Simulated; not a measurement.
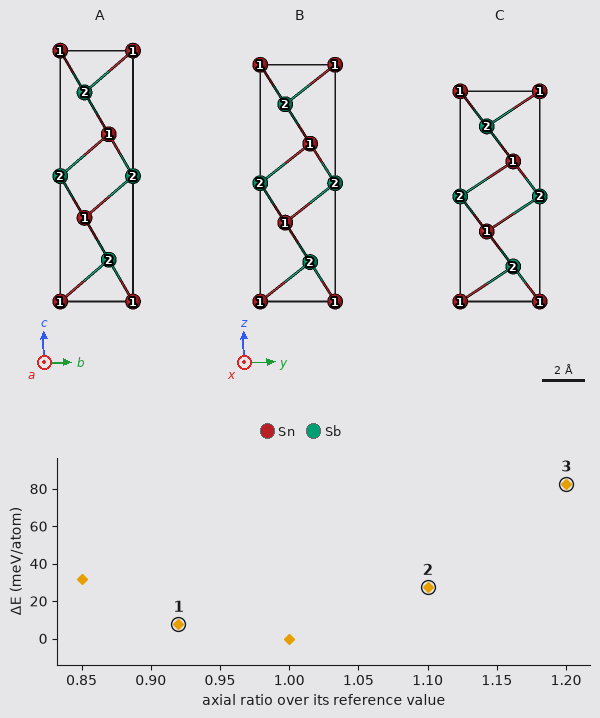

A crystal of SnSb (R-3m): the ratio of the cell's length along z to its lengths across, counted as 1 for the reference, is changed at fixed volume (a c/a path), with the atoms kept at their fractional coordinates. x, y and z are the Cartesian axes of the input. The frames are shuffled; the numbered points of the plot belong to them. Style: ball-and-stick. Shown: the conventional cell (3 times the calculation's cell), along the a axis. Lengths and directions refer to the drawn axes.

Level of theory: DFT LDA, scalar-relativistic, plane waves, PAW. Set-up: plane-wave cutoff 420 eV; k-point mesh 15 × 15 × 15; occupations gaussian; smearing width 0.15 eV; no spin polarisation. Energies (free energies at the smearing named) are counted from the cell as listed in its source, which wasn't relaxed.

**Match the frames to the points.**

Point 1 is frame C (the relative ratio 0.92, 7.6 meV/atom); 2 is frame B (the relative ratio 1.10, 27.3 meV/atom); 3 is frame A (the relative ratio 1.20, 82.6 meV/atom). The lowest computed point lies at the relative ratio 1.00 (0.0 meV/atom). The unrelaxed reference is under a pressure of −2.4 GPa. The distortion keeps the space group R-3m. At the relative ratio 1.20 the cell of the drawing goes a 4.307 → 4.053 Å, b 4.307 → 4.053 Å, c 10.721 → 12.107 Å.

Timing: 5 of the runs behind this (LDA single point; inputs of 2 atoms) needed 16 to 17 s of wall time each (median 17 s), on one thread (processor not recorded). The program was a development build.
